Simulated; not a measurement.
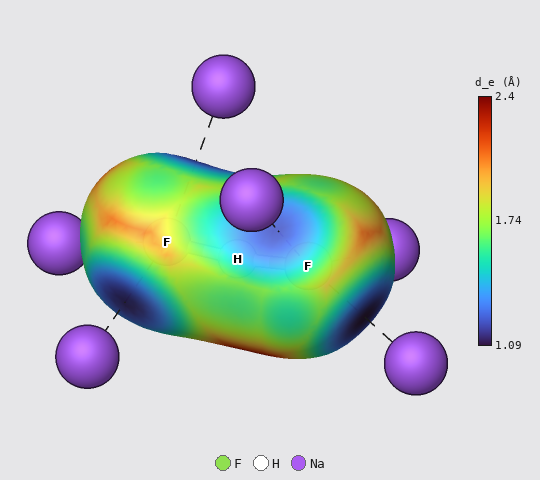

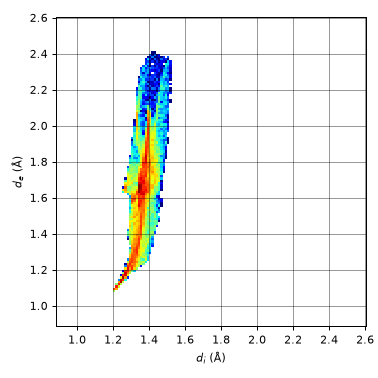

Hirshfeld surface computed for one HF₂ unit (covalently bonded non-metal atoms) in NaHF₂ (C2), coloured by d_e. Dashed lines lead to the closest neighbours outside. The second picture is its fingerprint plot, coloured by area on a logarithmic scale (blue little, red much).

The surface is where the fragment's share of the procrystal density (the sum of the densities of spherically averaged neutral Hartree-Fock atoms) equals one half. d_i and d_e are the distances from the surface to the nearest nucleus inside and outside. X–H bonds are as in the structure, not normalised.

Source of the atomic positions: the geometry relaxed with the program, DFT, HSE06, plane waves, PAW.

```yaml
crystal:
  lattice:
    - [4.98794, 0.00000, 0.00000]
    - [0.00000, 5.79152, 0.00000]
    - [-0.54497, 0.00000, 3.13980]
  atoms:
    - { symbol: Na, position: [0.50000, 0.23613, 0.50000] }
    - { symbol: H, position: [0.50000, 0.59679, 0.00000] }
    - { symbol: F, position: [0.20736, 0.08149, 0.90541] }
    - { symbol: F, position: [0.79264, 0.08149, 0.09459] }
    - { symbol: Na, position: [0.00000, 0.73613, 0.50000] }
    - { symbol: H, position: [0.00000, 0.09679, 0.00000] }
    - { symbol: F, position: [0.70736, 0.58149, 0.90541] }
    - { symbol: F, position: [0.29264, 0.58149, 0.09459] }
```

What is the shortest distance from the fragment to an atom outside it?

F–Na, 2.29 Å.

How is the surface shared among contacts (nearest atom inside ··· nearest atom outside)?

F···Na 53 %, F···F 16 %, H···F 12 %, H···Na 10 %, F···H 8.4 %. The surface faces 16 neighbours with more than 2 % of its area each: 8 F + 6 Na + 2 H.

Give the size and shape of the surface.

It encloses about 23.0 Å³, has an area of about 42 Å² and a globularity of 0.93 (1 for a sphere).

Where does the fingerprint reach closest to the origin?

The smallest d_i + d_e is about 2.3 Å, which belongs to the shortest contact, F···Na at 2.29 Å; d_e runs from 1.09 to 2.40 Å.

Cost: the HSE06 relaxation behind this (4 atoms in its input) needed 2.1 min of wall time on 2 threads of Arm Neoverse V2, with a peak memory of 0.92 GiB. Command: `dft run input.yaml --threads 2 --pin off --max-ram 2211MiB --backend cpu --events-out ev --progress --plain --runs-dir out`. The host was shared, and the program was a development build.
